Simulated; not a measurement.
Co$_{2}$Ge: several calculations on one system

**1. Relaxation**

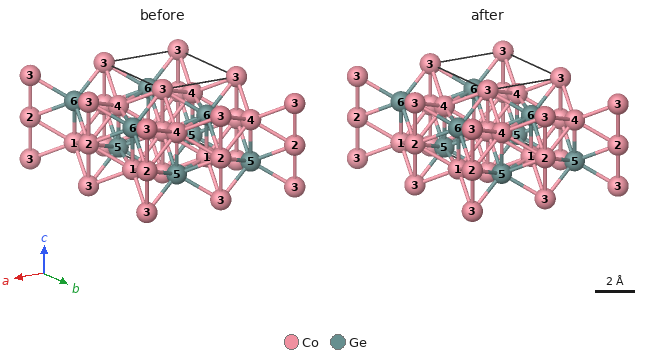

The structure of solid Co2Ge (set up in P6_3/mmc) (coarse preliminary run) before (left) and after (right) a relaxation, at one scale.

Style: ball-and-stick. Shown: the cell of the calculation, repeated 2 × 2 × 1 with one cell outlined, from a free direction.

Level of theory: DFT PBEsol, scalar-relativistic, plane waves, PAW. Set-up: plane-wave cutoff 420 eV; k-point mesh 6 × 6 × 4; occupations gaussian; smearing width 0.1 eV; no spin polarisation; cell and atoms relaxed; force threshold 0.05 eV/Å; at most 80 steps.

**Summarise the run.**

The energy falls by 16.1 meV per atom in 2 accepted moves (3 points after the start). All forces vanish by symmetry, so only the cell relaxes. The pressure goes from −9.51 to 0.26 GPa. At 1 point the geometry stayed and the basis and grid were re-selected for the new cell (energy shift of 0.4 meV per atom at most each time). No atom moves by more than 0.005 Å relative to the cell. Cell: a = b 4.005 → 3.946 Å (−1.5 %), c 5.015 → 4.931 Å (−1.7 %). Volume −4.6 %. Among the contacts that change: Co1–Ge6 2.508 → 2.465 Å, Co2–Co3 2.508 → 2.465 Å, Co2–Ge5 2.630 → 2.590 Å, Co1–Co2 2.630 → 2.590 Å. The space group stays P6_3/mmc (No. 194).

**2. Scan**

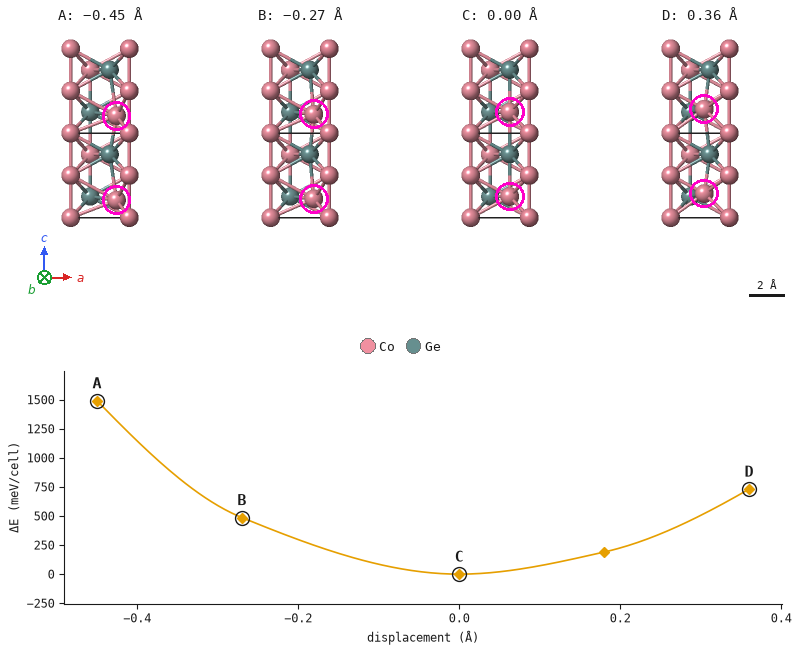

A crystal of Co₂Ge (P6_3/mmc): a Co atom (one in each cell of 6 atoms) is moved towards the nearest copy of atom 2 (Co) at 2.591 Å, all else fixed. The lettered frames are marked on the plot. Style: ball-and-stick. Shown: the cell of the calculation, repeated 1 × 2 × 2 with one cell outlined, along the b axis. The ringed atoms are those of the scanned coordinate.

The calculation used DFT PBEsol, scalar-relativistic, plane waves, PAW. Settings: plane-wave cutoff 420 eV; k-point mesh 12 × 12 × 10; occupations gaussian; smearing width 0.15 eV; no spin polarisation. Energies (free energies at the smearing named) are counted from the relaxed crystal.

What does the scan show?

Answer. Of the computed points the lowest is at the displacement 0.00 Å, 0 meV/cell. A fit over the points gives a curvature at zero of about 13 eV/Å². At the highest point the shortest interatomic distance is 1.90 Å, against 2.28 Å in the reference. The distortion takes the space group from P6_3/mmc to Cm.

The computed points:

```
displacement (Å)  ΔE (meV/cell)
           −0.45           1491
           −0.27            486
            0.00              0
            0.18            190
            0.36            731
```

**3. Scan**

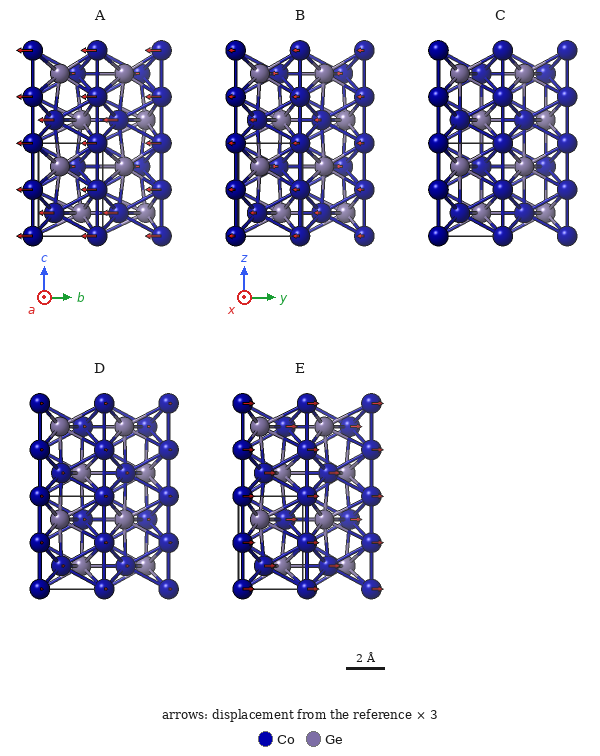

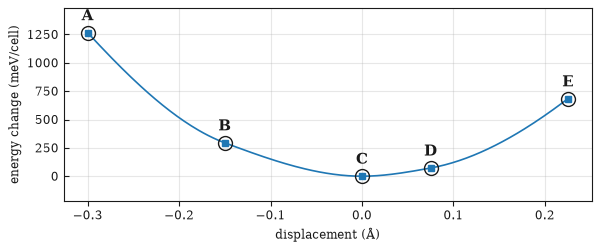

A scan of crystalline Co$_{2}$Ge (P6_3/mmc): the whole Co sublattice is shifted rigidly, along Cartesian [0 1 0], all else fixed. The lettered frames are marked on the plot. A ball-and-stick model of the cell of the calculation, repeated 1 × 2 × 2 with one cell outlined, seen along the a axis. Red arrows: displacements from the reference.

Computed with DFT PBEsol, scalar-relativistic, plane waves, PAW. Set-up: plane-wave cutoff 420 eV; k-point mesh 12 × 12 × 10; occupations gaussian; smearing width 0.15 eV; no spin polarisation. Energies (free energies at the smearing named) are counted from the relaxed crystal.

Describe the profile.

Of the computed points the lowest is at the displacement 0.00 Å, 0 meV/cell. At the ends of the scan the energy is 1266 meV/cell (−0.30 Å) and 683 meV/cell (0.225 Å). A fit over the points gives a curvature at zero of about 27 eV/Å² per cell. At the highest point the shortest interatomic distance is 1.98 Å, against 2.28 Å in the reference. The distortion takes the space group from P6_3/mmc to Amm2.

Wall time of the runs with 6 atoms in the input, where recorded: PBEsol cell relaxation, 39 s on one thread of Arm Neoverse N1; PBEsol single point (9 runs), 11 to 69 s each on one thread of Intel Xeon 6975P-C (Granite Rapids). Launch command: `dft run input.yaml --threads 1 --pin off --max-ram 2560MiB --backend cpu --events-out ev --progress --plain --runs-dir out`. Each time covers all that its run computed. The hosts were shared with other jobs. The program was a development build.
